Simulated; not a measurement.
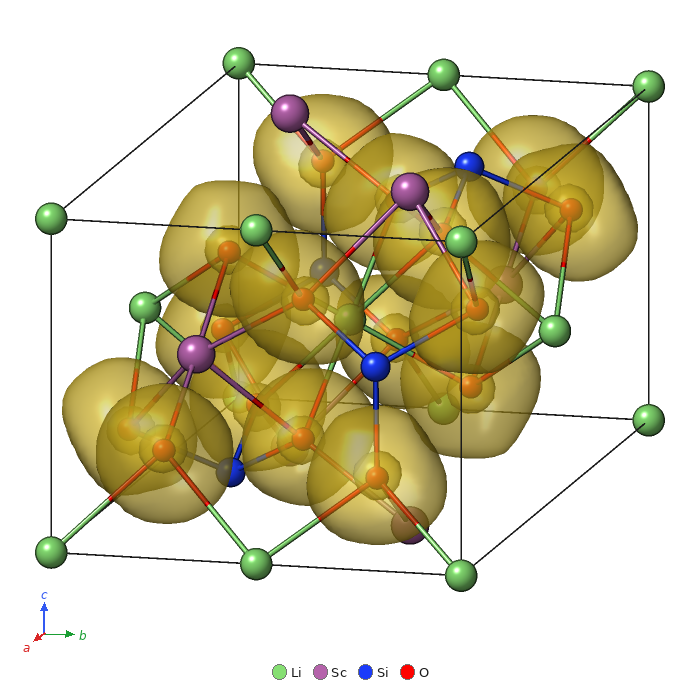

The picture shows: LiScSiO$_{4}$. Isosurface of the ELF at 0.65 (yellow), seen slightly off an axis. Core shells and regions of very low density are left out. Sticks mark near contacts.

Space group Pnma; a cell that goes back to a database of computed crystals (as listed there, or changed since), not necessarily the ambient phase.

The calculation used DFT LDA, scalar-relativistic, plane waves, PAW.

Core electrons are frozen (PAW), and the valence fields are smoothed inside the atomic spheres.

Where are the electrons localised?

The surface consists of 16 regions on O in which the atom's valence shell and bonds are merged, counted in one cell of 28 atoms. Regions shared between cells count once.

Values along some short contacts:
Si–O (1.60 Å): the ELF peaks at about 0.85 between the atoms (a short, strongly polar bond). Sc–O (2.03 Å): the ELF peaks at about 0.85 in the valence shell of O, 0.6 Å from its nucleus, and drops to about 0.15 between the two atoms (no localised pair shows between them).

Does the calculation make it a metal, or give it a gap?

It is gapped, with a Kohn–Sham gap of 4.8 eV at the computed k-points, an upper bound to the gap of this method.

The LDA single point behind this (28 atoms in its input) took 2 min on 8 threads of Intel Xeon at 2.5 GHz (Skylake/Cascade Lake), with a peak memory of 4.1 GiB. The command was `dft run input.yaml --threads 8 --pin off --max-ram 22528MiB --backend cpu --events-out ev --progress --plain --runs-dir out`. The host was shared, so the time is rough. The program was a development build.
